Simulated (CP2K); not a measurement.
**Y: 6 runs along one coordinate**

System: Y (P6₃/mmc, 2 atoms in the cell).
Method: Kohn-Sham DFT of a periodic cell, PBEsol, GTH-PBE with UZH-TZVP basis, no spin polarisation (CP2K 2026.2).

The 6 runs differ only in the geometry, by an even scaling of the cell at fixed fractional positions. The structure derives from an entry of the Crystallography Open Database.

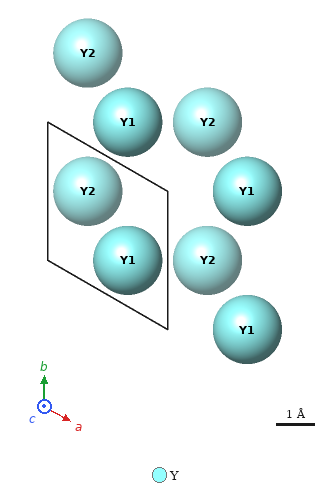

Figure 1. The structure of run 4 (spheres-only view of the cell of the calculation, repeated 2 × 2 × 1, along the c axis; atoms are numbered from 1 in the order of the input). An atom can appear more than once, as a periodic image.

## Input of run 4
```
&GLOBAL
  PROJECT y_eos
  RUN_TYPE ENERGY_FORCE
  PRINT_LEVEL LOW
&END GLOBAL
&FORCE_EVAL
  METHOD QS
  STRESS_TENSOR ANALYTICAL
  &DFT
    BASIS_SET_FILE_NAME BASIS_MOLOPT_UZH
    POTENTIAL_FILE_NAME POTENTIAL_UZH
    WFN_RESTART_FILE_NAME previous-RESTART.kp
    &MGRID
      CUTOFF 450
      REL_CUTOFF 60
      NGRIDS 5
    &END MGRID
    &QS
      METHOD GPW
      EPS_DEFAULT 1.0E-10
    &END QS
    &KPOINTS
      SCHEME MONKHORST-PACK 8 8 5
      GAMMA_CENTERED T
      SYMMETRY T
      SYMMETRY_BACKEND SPGLIB
    &END KPOINTS
    &SCF
      SCF_GUESS RESTART
      EPS_SCF 1.0E-6
      MAX_SCF 100
      ADDED_MOS 16
      CHOLESKY OFF
      EPS_EIGVAL 1.0E-7
      &DIAGONALIZATION ON
        ALGORITHM STANDARD
      &END DIAGONALIZATION
      &MIXING ON
        METHOD BROYDEN_MIXING
        ALPHA 0.4
        BETA 1.5
        NBUFFER 8
      &END MIXING
      &SMEAR ON
        METHOD FERMI_DIRAC
        ELECTRONIC_TEMPERATURE 580.23
      &END SMEAR
    &END SCF
    &XC
      &XC_FUNCTIONAL
        &GGA_X_PBE_SOL
        &END GGA_X_PBE_SOL
        &GGA_C_PBE_SOL
        &END GGA_C_PBE_SOL
      &END XC_FUNCTIONAL
    &END XC
    &PRINT
      &KPOINTS ON
      &END KPOINTS
      &MULLIKEN ON
      &END MULLIKEN
      &MO ON
        ENERGIES T
        OCCUPATION_NUMBERS T
        &EACH
          QS_SCF 0
        &END EACH
        ADD_LAST NUMERIC
      &END MO
    &END PRINT
  &END DFT
  &SUBSYS
    &CELL
      ABC 3.6715556708 3.6715556709 5.7685520994
      ALPHA_BETA_GAMMA 90.0000000000 90.0000000000 119.9999999994
      PERIODIC XYZ
    &END CELL
    &COORD
      SCALED
      Y   0.6666666667 0.3333333333 0.7500000000
      Y   0.3333333333 0.6666666667 0.2500000000
    &END COORD
    &KIND Y
      BASIS_SET TZVP-MOLOPT-PBE-GTH-q11
      POTENTIAL GTH-PBE-q11
    &END KIND
    &PRINT
      &ATOMIC_COORDINATES ON
      &END ATOMIC_COORDINATES
      &CELL ON
      &END CELL
    &END PRINT
  &END SUBSYS
  &PRINT
    &FORCES ON
    &END FORCES
    &STRESS_TENSOR ON
    &END STRESS_TENSOR
  &END PRINT
&END FORCE_EVAL
```

Command:
```bash
OMP_NUM_THREADS=1 cp2k.psmp -i y_eos.inp -o y_eos.out
```

Lattice vectors (Å) and fractional positions of run 4:
```
   3.671556    0.000000    0.000000
  -1.835778    3.179660    0.000000
   0.000000    0.000000    5.768552
Y   0.666667  0.333333  0.750000
Y   0.333333  0.666667  0.250000
```

Run 2 has the same physical settings and fractional positions; its lattice vectors (Å) are:
```
   3.598105    0.000000    0.000000
  -1.799052    3.116050    0.000000
   0.000000    0.000000    5.653150
```

## Results, with one run withheld

```tsv
run	volume per atom (Å³)	free energy per atom, from the lowest run given (meV)	pressure (GPa)
1	31.031	0.00	0.55
2	31.691	?	?
3	32.351	2.62	−1.14
4	33.672	18.16	−2.59
5	34.332	30.19	−3.24
6	34.992	44.76	−3.83
```

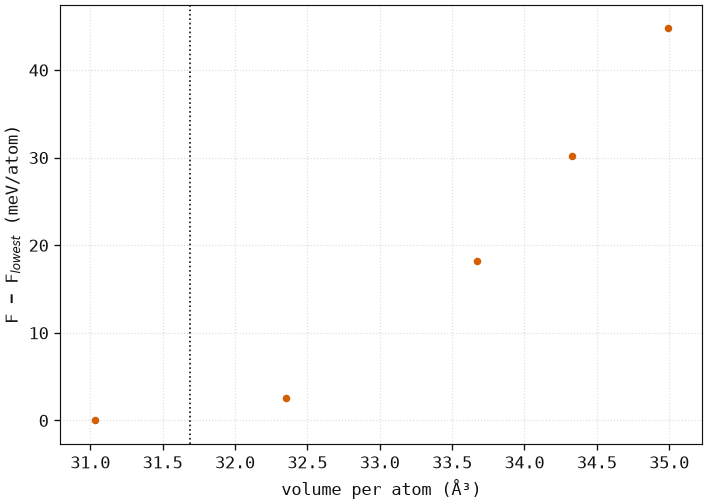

Figure 2. Free energy per atom of the runs given; the dotted line marks run 2.

Fit the runs given and predict run 2.

A cubic polynomial in V^(−2/3) (the Birch–Murnaghan form), fitted to the 5 runs given, misses them by under 0.01 meV per atom. With x = V^(−2/3) − 0.09676 Å⁻², it reads F = 11.568 − 6832.2 x + 9.7394e+05 x² − 6.1096e+06 x³ (meV per atom). At run 2 it gives −0.43 meV per atom, and the run itself gives −0.42. The slope of the fit gives a pressure −dF/dV of −0.33 GPa there, and the run prints −0.33 GPa. The fit has its minimum at 31.438 Å³ per atom, where V d²F/dV² gives 41.4 GPa. Cell shape and fractional positions are held, so this is the stiffness under even scaling; the relaxed bulk modulus wasn't computed.

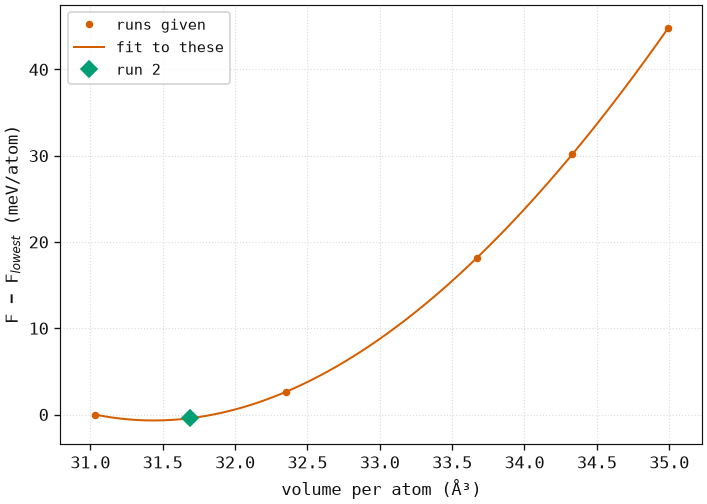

Figure 3. The fit and the withheld run.

## Some lines of the output (run 2)
```
[...]
 CELL| Volume [angstrom^3]:                                            63.382410
 CELL_REF| Volume [angstrom^3]:                                        63.382410
                        Smear method:                                FERMI_DIRAC
  Step     Update method      Time    Convergence         Total energy    Change
  Fermi energy:                                                 0.29176306200783
  Total energy:                                               -76.23569291335851
  Total energy (extrapolated to T->0):                        -76.23496935439164
 MO| E(Fermi):            0.291763 a.u.          7.939277 eV
```

Cost: 6 timed runs behind this (PBEsol single point; inputs of 2 atoms) needed 48 to 64 s of wall time each (median 53 s), on one thread of Arm Neoverse V2. The hosts were shared with other jobs, which can slow a run.
